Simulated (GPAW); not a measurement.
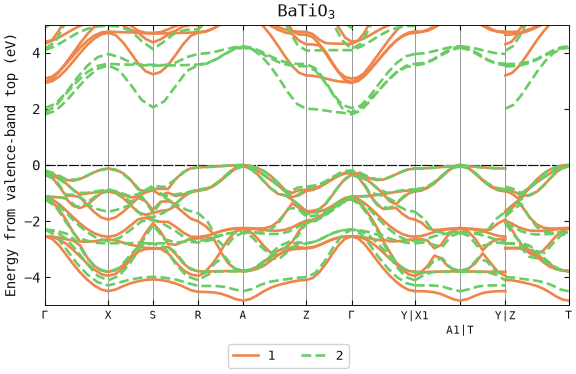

Band structures of BaTiO₃, space group Amm2, 5 atoms in the primitive cell (a = 3.99 Å, b = 4.02 Å, c = 4.02 Å, α = 89.83°, β = 90.00°, γ = 90.00°), by two methods on the same cell. Each is counted from its own valence-band top.

### Which curve is which? The methods: LDA, PBE+U (7 eV).

1 is PBE+U (7 eV); 2 is LDA. PBE+U (7 eV) gives a gap of 2.92 eV along the path and LDA gives a gap of 1.80 eV along the path.

Settings. PBE+U (7 eV): Ti d U = 7 eV, GPAW PAW data sets (gpaw-data 1.2.1), no spin polarisation, no spin-orbit coupling, 4×4×4 k mesh, 800 eV cutoff, Fermi-Dirac smearing of 0.05 eV (GPAW). LDA: the program's PAW data sets (release 1.2.1) made for this functional, no spin polarisation, no spin-orbit coupling, 5×5×5 k mesh, 800 eV cutoff, Fermi-Dirac smearing of 0.05 eV (GPAW 26.7.0).

In reduced coordinates of the cell that was run, X is (0, 0.499, −0.499), S is (0, 0, −0.5), R is (−0.5, 0, −0.5), A is (−0.5, 0.499, −0.499), Z is (−0.5, 0, 0), Y is (0, −0.5, −0.5), X1 is (0, −0.499, −0.501), A1 is (−0.5, −0.499, −0.501) and T is (−0.5, −0.5, −0.5). The cell is at 7 GPa in PBE+U (7 eV) and −7 GPa in LDA. PBE+U (7 eV): the k mesh is coarse. LDA, GGA and most meta-GGA functionals understate gaps.

Wall time of the runs with 5 atoms in the input: LDA band structure, 84 s on one thread of Intel Xeon 6975P-C (Granite Rapids); PBE+U band structure, 2.6 min on one thread of Arm Neoverse V2. The times give a sense of scale, and aren't a controlled comparison. The hosts were shared with other jobs, which can slow a run.
